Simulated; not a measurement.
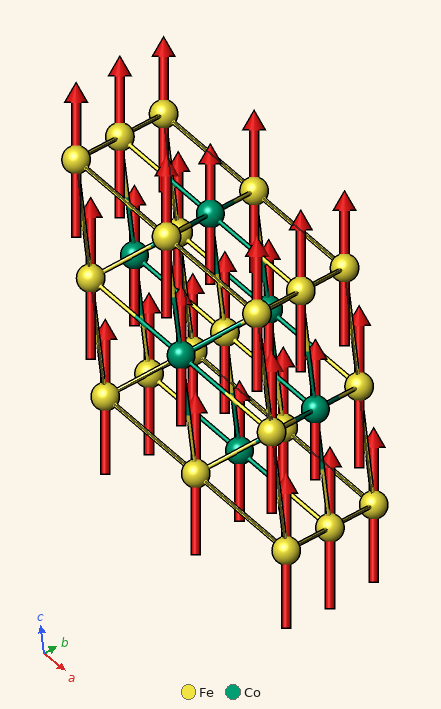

This ball-and-stick model is shown slightly off an axis. Atoms at the boundary of the simulation cell (the box) are drawn once for each face, edge or corner they touch. Arrows are the site magnetic moments above 0.25 μB; longer means larger, and red and blue are up and down (without spin-orbit coupling the axis itself is arbitrary).

This is the state reached for Fe$_{5}$Co$_{3}$. Method used: DFT PBEsol, scalar-relativistic, plane waves, PAW. It ran with an energy cutoff of 420 eV, a 10×10×10 mesh of k-points, Gaussian smearing of 0.1 eV, collinear spins.

Question: Describe the spin arrangement.

Answer: Ferromagnetic (within this cell). Site moments: 5 Fe +2.4 to +2.7 μB and 3 Co +1.8 μB. The net spin moment of the whole cell is 18.3 μB, including what lies between the atoms and on sites without an arrow.

Origin of the cell: a structure listed in the Materials Project. The geometry is the end of a relaxation with DFT PBEsol, scalar-relativistic, plane waves, PAW.

Cost: a run of the PBEsol cell relaxation behind this (8 atoms in its input) took 2.2 min (wall time) on 2 threads of Intel Xeon Platinum 8375C (Ice Lake), with a peak memory of 0.94 GiB. The host was shared, and the program was a development build.
